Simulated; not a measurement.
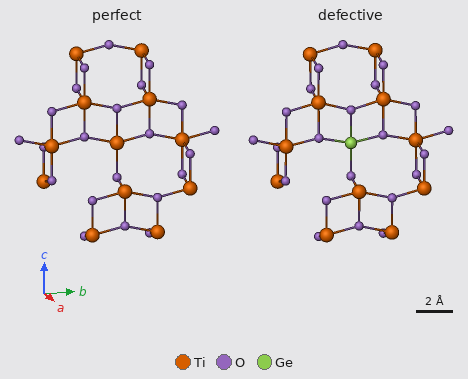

Left: perfect TiO₂. Right: the same region with one point defect, after relaxing the atoms in a supercell of 30 sites. Style: ball-and-stick. Shown: the atoms within 6.0 Å of one point, in a slice 3.4 Å thick across the line of sight, slightly off an axis.

All numbers below come from DFT PBE+U, scalar-relativistic, plane waves, PAW. (plane-wave cutoff 420 eV; k-point mesh 2 × 2 × 2; occupations gaussian; smearing width 0.01 eV; mesh shifted by (0.5, 0.5, 0.5); U Ti 4.0 eV; collinear spin) The cell is small and the k-mesh coarse, so the numbers are rough. A uniform background neutralises the charged cell. The axes drawn are those of the host's conventional cell.

Which defect is it?

A titanium atom is replaced by germanium.

The charge state of the cell is +1.

How does the lattice respond?

In the host the Ti atom has 6 O at 1.96 to 2.01 Å; the Ge atom ends with 6 O at 1.92 Å. Of the host's atoms, an oxygen atom moves furthest from its site, by 0.09 Å.

Wall time of the runs with 30 atoms in the input, where recorded: PBE+U single point, 7.2 s on 4 threads of Arm Neoverse V2; PBE+U relaxation, 37 s on 4 threads of AMD EPYC 9R45 (Zen 5). The times give a sense of scale, and aren't a controlled comparison. The machines were shared, and the program was a development build.
